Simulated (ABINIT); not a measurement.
# Sn (I4/mmm) in ABINIT: further runs

Aim: see how the results for Sn move with the level of theory and the settings. Levels: PBEsol, RPBE. Tasks: single point.

Everything below comes from runs of ABINIT 10.8.3 (patched build). Logs are shortened: lines on timing, memory, paths and dates and some standing lists are left out, and cuts for length are marked. The log counts tension as positive stress, the text compression.

### 1 The crystal as given

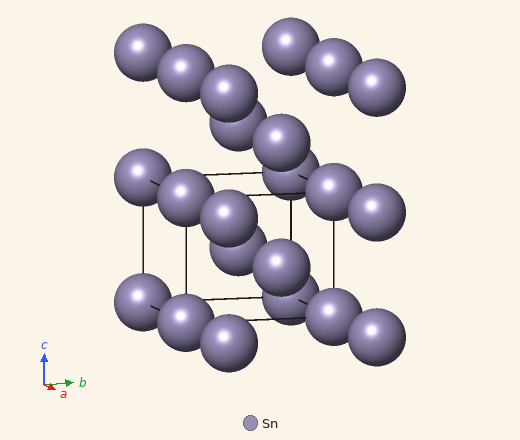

The structure, seen slightly off an axis (tin purple).

This isn't the form of Sn at room conditions, which is tetragonal (white tin).

### 2 Single point, PBEsol

run.abi reads:

```
# Pseudopotentials
pp_dirpath "./"
pseudos "Sn.GGA_PBE-JTH.xml"

# Structure
acell 3*1.0
rprim
    -3.8346122418     3.8346122418     3.1383815391
     3.8346122418    -3.8346122418     3.1383815391
     3.8346122418     3.8346122418    -3.1383815391
ntypat 1
znucl 50
natom 1
typat 1
xred
     0.0000000000     0.0000000000     0.0000000000

# Plane-wave basis
ecut 26.0
pawecutdg 48.0
pawxcdev 0

# k points
kptopt 1
ngkpt 10 10 10
nshiftk 1
shiftk 0.0 0.0 0.0

# Exchange and correlation
ixc -116133

# Bands and occupations
nband 11
occopt 3
tsmear 0.00183747

# SCF cycle
nstep 100
tolvrs 1.0e-9

# Output
iomode 3
prtwf 0
prteig 0
prtebands 0
enunit 1
prtden 1
prtvha 1
prtvclmb 1
prtpot 1
```

Potentials or basis: JTH PAW PBE v2.0.

Started as:

```console
$ abinit run.abi > log 2>&1
```

run.abo:

```text
.Version 10.8.3 of ABINIT
 Symmetries : space group I4/m m m (#139); Bravais tI (body-center tetrag.)
================================================================================
 Values of the parameters that define the memory need of the present run
     intxc =       0    ionmov =       0      iscf =      17    lmnmax =      18
     lnmax =       6     mgfft =      30  mpssoang =       3    mqgrid =    3001
     natom =       1  nloc_mem =       2    nspden =       1   nspinor =       1
    nsppol =       1      nsym =      16    n1xccc =       1    ntypat =       1
    occopt =       3   xclevel =       2
       mpw =        1183          nfft =       27000          nkpt =         102
 PAW method is used; the additional fine FFT grid is defined by:
   mgfftf=        40    nfftf =     64000
================================================================================
================================================================================

--------------------------------------------------------------------------------
------------- Echo of variables that govern the present computation ------------
--------------------------------------------------------------------------------
 -outvars: echo values of preprocessed input variables --------
            acell      1.0000000000E+00  1.0000000000E+00  1.0000000000E+00 Bohr
              amu      1.18710000E+02
             ecut      2.60000000E+01 Hartree
           enunit           1
                       outvar_i_n : Printing only first  50 k-points.
              ixc     -116133
                       outvar_i_n : Printing only first  50 k-points.
         kptrlatt       10    0    0      0   10    0      0    0   10
          kptrlen      6.26561575E+01
            natom           1
            nband          11
            ngfft          30      30      30
          ngfftdg          40      40      40
             nkpt         102
            nstep         100
             nsym          16
           ntypat           1
                       prtocc : prtvol=0, do not print more k-points.
           occopt           3
        pawecutdg      4.80000000E+01 Hartree
         pawxcdev           0
        prtebands           0
           prteig           0
           prtpot           1
         prtvclmb           1
           prtvha           1
            prtwf           0
            rprim     -3.8346122418E+00  3.8346122418E+00  3.1383815391E+00
                       3.8346122418E+00 -3.8346122418E+00  3.1383815391E+00
                       3.8346122418E+00  3.8346122418E+00 -3.1383815391E+00
          spgroup         139
           tolvrs      1.00000000E-09
           tsmear      1.83747000E-03 Hartree
            typat      1
           useylm           1
                       outvars : Printing only first  50 k-points.
            znucl       50.00000

[... 91 lines left out ...]
- [ -0.00000000E+00,  -0.00000000E+00,  -0.00000000E+00, ]
force_length_stats: {min:   0.00000000E+00, max:   0.00000000E+00, mean:   0.00000000E+00, }
...

 Integrated electronic density in atomic spheres:
 ------------------------------------------------
 Atom  Sphere_radius  Integrated_density
    1        2.51086         11.85700078

================================================================================

 ----iterations are completed or convergence reached----

 Mean square residual over all n,k,spin=   22.236E-07; max=  97.942E-05
 reduced coordinates (array xred) for    1 atoms
       0.000000000000      0.000000000000      0.000000000000
 rms dE/dt=  0.0000E+00; max dE/dt=  0.0000E+00; dE/dt below (all hartree)
    1       0.000000000000      0.000000000000      0.000000000000

 cartesian coordinates (angstrom) at end:
    1      0.00000000000000     0.00000000000000     0.00000000000000

 cartesian forces (hartree/bohr) at end:
    1     -0.00000000000000    -0.00000000000000    -0.00000000000000
 frms,max,avg= 0.0000000E+00 0.0000000E+00   0.000E+00  0.000E+00  0.000E+00 h/b

 cartesian forces (eV/Angstrom) at end:
    1     -0.00000000000000    -0.00000000000000    -0.00000000000000
 frms,max,avg= 0.0000000E+00 0.0000000E+00   0.000E+00  0.000E+00  0.000E+00 e/A
 length scales=  1.000000000000  1.000000000000  1.000000000000 bohr
              =  0.529177210544  0.529177210544  0.529177210544 angstroms
 Fermi (or HOMO) energy (eV) =   6.23705   Average Vxc (eV)= -10.37747
 Eigenvalues (   eV  ) for nkpt= 102  k points:
 kpt#   1, nband= 11, wtk=  0.00100, kpt=  0.0000  0.0000  0.0000 (reduced coord)
 -15.16813  -15.09187  -15.09187  -15.08997  -14.97507   -4.77780   13.02752   13.02752
  15.57088   16.54898   17.63882
 prteigrs : prtvol=0 or 1, do not print more k-points.

--- !EnergyTerms
iteration_state     : {dtset: 1, }
comment             : Components of total free energy in Hartree
kinetic             :  1.17044171320465E+01
hartree             :  2.39697272997282E+01
xc                  : -6.81036024515664E+00
Ewald energy        : -4.96320901037516E+01
psp_core            :  1.95079910470964E+00
local_psp           : -6.64801521705992E+01
PAW spherical_terms :  1.55849397381140E+01
internal            : -6.97127192449090E+01
'-kT*entropy'       : -1.74873963534863E-04
total_energy        : -6.97128941188726E+01
total_energy_eV     : -1.89698448819382E+03
...

--- !EnergyTermsDC
iteration_state     : {dtset: 1, }
comment             : '"Double-counting" decomposition of free energy'
band_energy         : -5.27518646498421E+00
Ewald energy        : -4.96320901037516E+01
psp_core            :  1.95079910470964E+00
xc_dc               : -2.62188177565672E+01
PAW spherical_terms :  9.46257867440676E+00
internal            : -6.97127165461866E+01
'-kT*entropy'       : -1.74873963534863E-04
total_energy_dc     : -6.97128914201501E+01
total_energy_dc_eV  : -1.89698441475784E+03
...

--- !EnergyTermsWithPAWCore
iteration_state     : {dtset: 1, }
comment             : 'Components of total free energy, including PAW core contributions'
Total energy        : -6.17461317103581E+03
Total energy DC     : -6.17461316833709E+03
Total energy (eV)   : -1.68019783916577E+05
Total energy DC (eV): -1.68019783843141E+05
...

 Cartesian components of stress tensor (hartree/bohr^3)
  sigma(1 1)=  9.03908457E-05  sigma(3 2)=  0.00000000E+00
  sigma(2 2)=  9.03908457E-05  sigma(3 1)=  0.00000000E+00
  sigma(3 3)=  5.45507511E-05  sigma(2 1)=  0.00000000E+00

-Cartesian components of stress tensor (GPa)         [Pressure= -2.3079E+00 GPa]
- sigma(1 1)=  2.65939049E+00  sigma(3 2)=  0.00000000E+00
- sigma(2 2)=  2.65939049E+00  sigma(3 1)=  0.00000000E+00
- sigma(3 3)=  1.60493851E+00  sigma(2 1)=  0.00000000E+00

== END DATASET(S) ==============================================================
================================================================================

 -outvars: echo values of variables after computation  --------
            acell      1.0000000000E+00  1.0000000000E+00  1.0000000000E+00 Bohr
           etotal     -6.9712891420E+01
            fcart     -0.0000000000E+00 -0.0000000000E+00 -0.0000000000E+00
            rprim     -3.8346122418E+00  3.8346122418E+00  3.1383815391E+00
                       3.8346122418E+00 -3.8346122418E+00  3.1383815391E+00
                       3.8346122418E+00  3.8346122418E+00 -3.1383815391E+00
           strten      9.0390845665E-05  9.0390845665E-05  5.4550751116E-05
                       0.0000000000E+00  0.0000000000E+00  0.0000000000E+00
 Calculation completed.
```

Wall time 30 s (1 thread of Arm Neoverse V1, shared host); peak memory 0.14 GiB.

Results:

| Quantity | Value |
| --- | --- |
| Free energy | -1896.9844 eV |
| Pressure | -2.3 GPa |
| Band gap on the k mesh | none (metal or under the smearing width) |
| Valence electrons inside the program's atomic spheres | Sn 11.86 (radii [1.3287] Å) |

Levels at points of the mesh, in eV from the Fermi level:
```
           k point  band 3  band 4  band 5  band 6  band 7  band 8  band 9  band 10  band 11
(0.00, 0.00, 0.00)  -21.33  -21.33  -21.21  -11.01    6.79    6.79    9.33    10.31    11.40
(0.50, 0.00, 0.00)  -21.25  -21.19  -21.16   -5.74   -4.12    3.10    4.35     7.22     7.44
(0.50, 0.50, 0.00)  -21.30  -21.26  -21.17   -7.24   -4.64    5.81    7.77    10.41    10.97
(0.50, 0.50, 0.50)  -21.18  -21.18  -21.15   -3.39   -1.53   -1.53    2.55     3.11     6.15
```

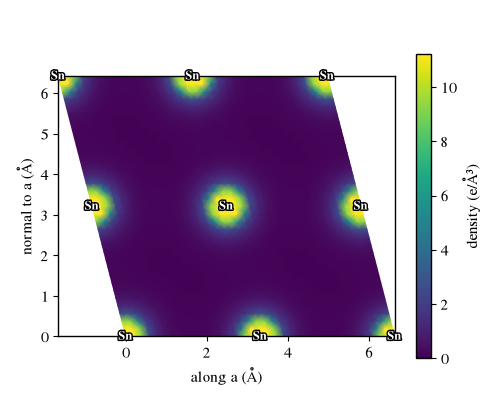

Electron density as the program wrote it (valence pseudo-density with compensation charges) in the ac plane at y = 0.000 (fractional), which holds Sn.

Caveat: the PAW data sets were made with another functional, which shifts forces and pressure a little.

### 3 Single point, RPBE

run.abi: that of step 2 with these lines changed.

```diff
@@ -29,3 +29,3 @@
 # Exchange and correlation
-ixc -116133
+ixc 15
```

Potentials or basis: JTH PAW PBE v2.0.

Started as:

```console
$ abinit run.abi > log 2>&1
```

Run time: 29 s. Hardware: 1 thread of Arm Neoverse V1, shared host; peak memory 0.14 GiB.

Results (log left out):

```
Free energy                                           : -1895.7358 eV
Pressure                                              : 1.9 GPa
Band gap on the k mesh                                : none (metal or under the smearing width)
Valence electrons inside the program's atomic spheres : Sn 11.85 (radii [1.3287] Å)
```

Stress tensor (GPa, compression positive):
```
1.40 0.00 0.00
0.00 1.40 0.00
0.00 0.00 2.91
```

Levels at points of the mesh, in eV from the Fermi level:
```
           k point  band 3  band 4  band 5  band 6  band 7  band 8  band 9  band 10  band 11
(0.00, 0.00, 0.00)  -21.53  -21.53  -21.42  -11.00    6.83    6.83    9.41    10.23    11.38
(0.50, 0.00, 0.00)  -21.46  -21.39  -21.37   -5.70   -4.14    3.12    4.37     7.20     7.36
(0.50, 0.50, 0.00)  -21.50  -21.46  -21.37   -7.21   -4.66    5.85    7.81    10.37    10.91
(0.50, 0.50, 0.50)  -21.39  -21.39  -21.36   -3.31   -1.54   -1.54    2.57     3.06     6.09
```

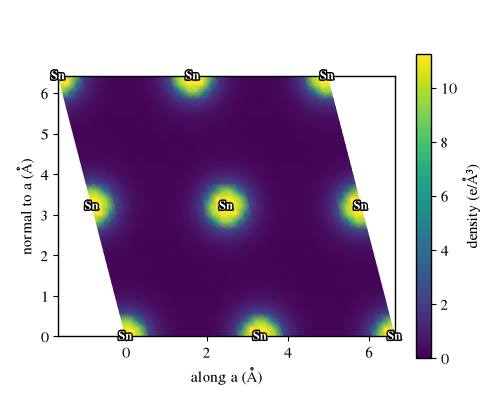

Electron density as the program wrote it (valence pseudo-density with compensation charges) in the ac plane at y = 0.000 (fractional), which holds Sn.

Caveat: the PAW data sets were made with another functional, which shifts forces and pressure a little.
